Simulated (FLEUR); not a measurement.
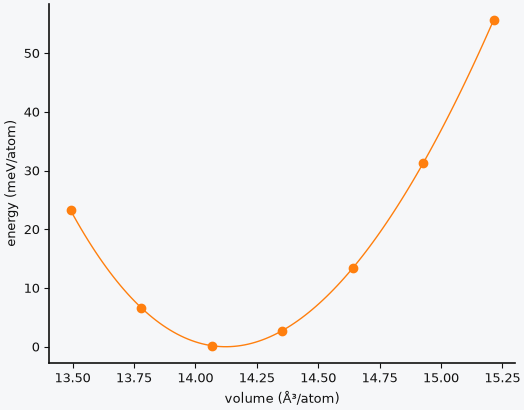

The plot gives the computed energy against volume for MoP, space group P-6m2 (No. 187).

Cell as given: a = 3.223 Å, b = 3.223 Å, c = 3.191 Å, α = 90.00°, β = 90.00°, γ = 120.00°; 2 atoms.

Method: all-electron LAPW DFT, no spin polarisation; energies at scaled volumes of the given cell, shape and fractions fixed, counted from the fit's minimum, third-order Birch-Murnaghan fit (FLEUR MaX-R8.1 (later development tree)). Level: PBEsol.

| setting | value |
| --- | --- |
| k mesh | 10×10×8 |
| occupations | Fermi–Dirac |
| smearing width | 0.05 eV |
| potentials | all electron |
| program settings | basis FLAPW, kmax 5.51 1/bohr |

What equilibrium volume and bulk modulus follow from the curve?

A third-order Birch–Murnaghan fit gives V0 = 14.12 Å³/atom, B0 = 242 GPa and B′ = 4.4.

Limits of the calculation: shape and atomic fractions are frozen while scaling, which makes layered, chain and framework solids too stiff.

The computed values:

```json
{"volume (Å³/atom)": "13.49", "energy (meV/atom)": "23.21"}
{"volume (Å³/atom)": "13.78", "energy (meV/atom)": "6.66"}
{"volume (Å³/atom)": "14.07", "energy (meV/atom)": "0.18"}
{"volume (Å³/atom)": "14.35", "energy (meV/atom)": "2.73"}
{"volume (Å³/atom)": "14.64", "energy (meV/atom)": "13.38"}
{"volume (Å³/atom)": "14.93", "energy (meV/atom)": "31.27"}
{"volume (Å³/atom)": "15.21", "energy (meV/atom)": "55.65"}
```
